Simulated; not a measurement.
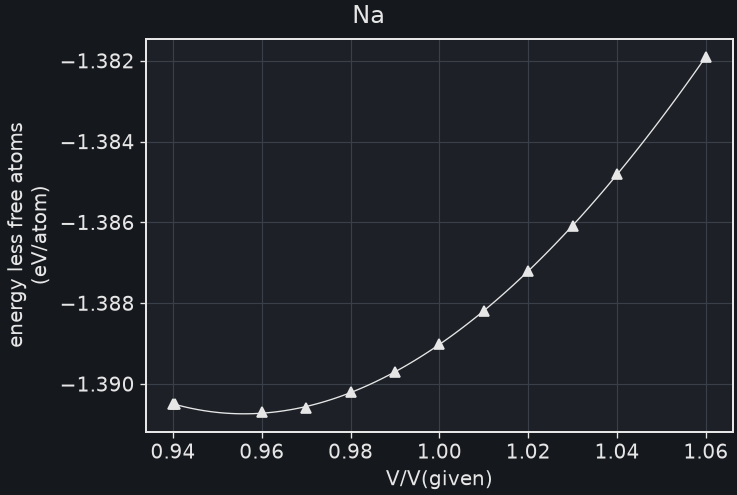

Plotted: energy less free atoms against V/V(given) for Na, space group Im-3m (No. 229).

The given structure:
```xyz
1
Lattice="-2.1175 2.1175 2.1175 2.1175 -2.1175 2.1175 2.1175 2.1175 -2.1175" Properties=species:S:1:pos:R:3 pbc="T T T"
Na    0.0000    0.0000    0.0000
```

How it was computed, with an electronic-structure code: periodic Kohn-Sham DFT of a crystal at fixed atoms, scaled to the stated factor times the given cell; pressure positive in compression, energy less spherical unpolarised free atoms. Level: PBEsol.

method all-electron LAPW; relativity scalar; k mesh 12×12×12; occupations Fermi–Dirac; smearing width 0.05 eV; basis error target 0.25 (meV/atom); nucleus Gaussian.

V(given) is 37.98 Å³/atom.

From this curve and the settings, what does the calculation give for the pressure at the same points?

The pressure falls from 0.143 GPa at V/V(given) 0.9400 to −0.667 GPa at 1.0600, and changes sign near 0.957.

```
V/V(given)  pressure (GPa)
    0.9400           0.143
    0.9405           0.138
    0.9600          -0.027
    0.9700          -0.105
    0.9800          -0.180
    0.9900          -0.252
    1.0000          -0.320
    1.0100          -0.385
    1.0200          -0.447
    1.0300          -0.506
    1.0400          -0.562
    1.0600          -0.667
```

Timing: 12 timed runs behind this took 2.1 to 3.2 s of wall time each (median 2.5 s), on one thread of Arm Neoverse V2. Launch command: `dft run input.yaml --threads 1 --pin off --max-ram 3072MiB --backend cpu --events-out ev --progress --plain --runs-dir out`. The hosts were shared with other jobs. The program was a development build.
